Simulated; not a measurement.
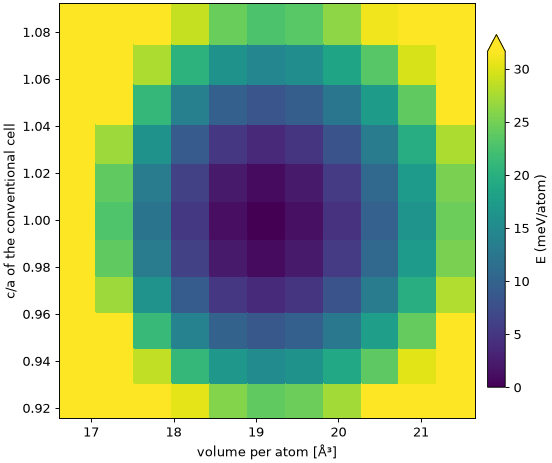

Energy landscape of NaCl (Pm-3m, No. 221; 2 atoms in the cell). 
- The energy is mapped over volume and the cell's shape.
- Coordinates scanned: (1) volume per atom; (2) c/a of the conventional cell.
- Nothing is relaxed (symmetry fixes all fractional coordinates).
- The scan uses an 11 × 11 grid.
- Points are written as (first, second).
- All energies are given in meV/atom relative to the lowest grid point.
- The cutoff or the k-mesh is coarse on purpose, so the values aren't converged.
- These are results of DFT LDA, scalar-relativistic, plane waves, PAW, not measurements. Settings: cutoff 340 eV, k-mesh 8×8×8, gaussian smearing 0.05 eV, no spin polarisation.

In the figure: one coloured cell a grid point, one colour for all values above the top of the scale. 

### What does the map say about the system?

The lowest grid point is at (19.13 Å³, 1.000). The highest grid point, (16.84 Å³, 0.923), lies 65.3 meV/atom above the lowest. The gap on the k-mesh is 4.0 eV at the lowest point and runs from 3.2 to 4.6 eV over the map.

Time for the 121 points that were run: 2.3 min on 1 thread of Arm Neoverse V2, on a shared host.
